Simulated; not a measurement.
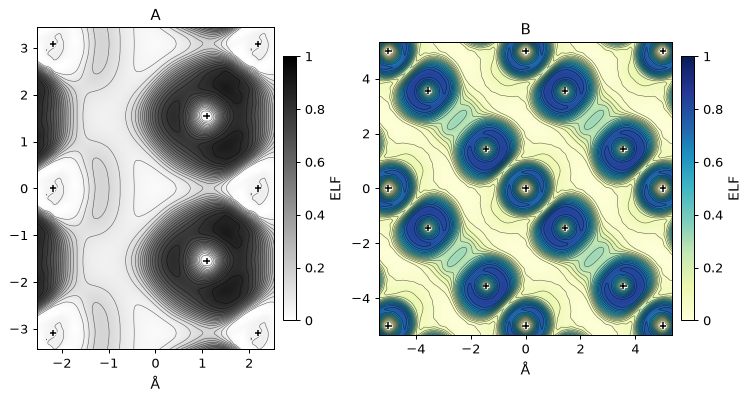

The ELF of 2 systems, each on a plane through atoms (crosses mark nuclei in the plane).

Computed with DFT PBEsol, scalar-relativistic, plane waves, PAW.

System 1: TaO₂, the (001) plane of the conventional cell. Space group P4₂/mnm; a structure from a database of computed crystals, not necessarily the ambient phase; computed pressure about −7 GPa in this cell.

```
CELL_PARAMETERS angstrom
4.99601 0.00000 0.00000
0.00000 4.99601 0.00000
0.00000 0.00000 2.87757
ATOMIC_POSITIONS crystal
Ta 0.00000 0.00000 0.50000
Ta 0.50000 0.50000 0.00000
O 0.71382 0.28618 0.50000
O 0.28618 0.71382 0.50000
O 0.21382 0.21382 0.00000
O 0.78618 0.78618 0.00000
```

System 2: AlN, the (110) plane of the conventional cell. Space group F-43m; a structure from a database of computed crystals, not necessarily the ambient phase.

```
Al N
1.0
     4.36799    0.00000    0.00000
     0.00000    0.00000   -4.36799
     0.00000    4.36799    0.00000
Al N
4 4
Cartesian
  2.1840 0.0000 -2.1840
  0.0000 2.1840 -2.1840
  0.0000 0.0000 0.0000
  2.1840 2.1840 0.0000
  3.2760 1.0920 -3.2760
  1.0920 3.2760 -3.2760
  1.0920 1.0920 -1.0920
  3.2760 3.2760 -1.0920
```

### Which map belongs to which system?

Panel A is system 2, AlN: the plane holds Al and N. Al–N (1.89 Å): the ELF peaks at about 0.90 in the valence shell of N, 0.8 Å from its nucleus, and is about 0.85 at the midpoint. Panel B is system 1, TaO₂: the plane holds Ta and O. Ta–O (2.02 Å): the ELF peaks at about 0.85 in the valence shell of O, 0.6 Å from its nucleus, and drops to about 0.20 between the two atoms (no localised pair shows between them).

Timing: of two timed runs behind this (PBEsol single point; inputs of 2 to 6 atoms), the shorter needed 2.3 s of wall time and the longer 2.5 min, on one thread of Intel Xeon at 2.7 GHz. Launch command: `dft run input.yaml --threads 1 --pin off --max-ram 2560MiB --backend cpu --events-out ev --progress --plain --runs-dir out`. The hosts were shared, so the times are rough. The program was a development build.
